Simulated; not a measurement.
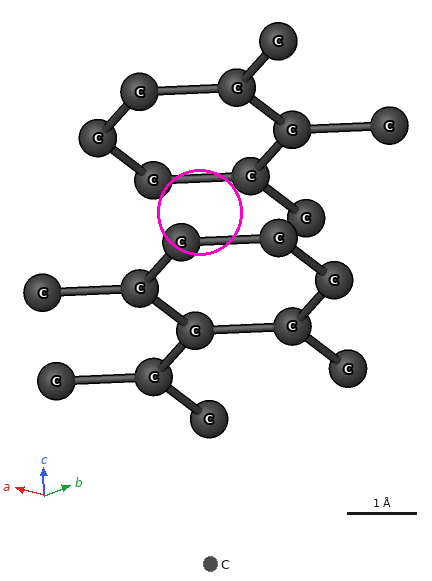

Perfect C. The picture is a ball-and-stick view of the atoms within 3.3 Å of one point, seen from a free direction.

Method: DFT PBE+D3(BJ), scalar-relativistic, plane waves, PAW. (plane-wave cutoff 420 eV; k-point mesh 1 × 1 × 1; occupations gaussian; smearing width 0.01 eV; collinear spin) The cell is small and the k-mesh coarse, so the numbers are rough. The axes drawn are those of the host's conventional cell.

An extra fluorine atom is put between the host's atoms (an interstitial) at the ringed place, in charge state 0. The supercell has 18 sites, and the atoms are relaxed at the host's cell.

How do the neighbours respond?

The F atom starts at a place that has, in the undisturbed host, about 7 C at 1.90 to 2.21 Å around it and ends with 1 C at 1.49 Å. Of the host's atoms, a carbon atom moves furthest from its site, by 0.26 Å. The F atom itself moves about 0.46 Å from where it was put, the exact value depending on how a shift of the host is counted. The cell's net moment is 1.00 μB. Relaxing the atoms from the host's sites lowers the energy by 2.58 eV. At a tolerance of 0.02 Å the relaxed supercell has space group Cm.

The relaxed defect, seen from the same direction:

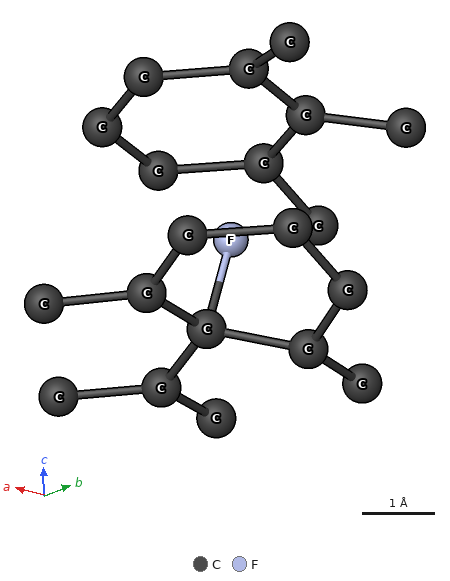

Wall-clock times, where recorded: PBE+D3(BJ) single point (18 atoms), 0.34 s on 4 threads of Arm Neoverse V2; PBE+D3(BJ) relaxation (19 atoms), 6.2 s on 4 threads of Intel Xeon 6975P-C (Granite Rapids). The times give a sense of scale, and aren't a controlled comparison. The machines were shared with other jobs. The program was a development build.
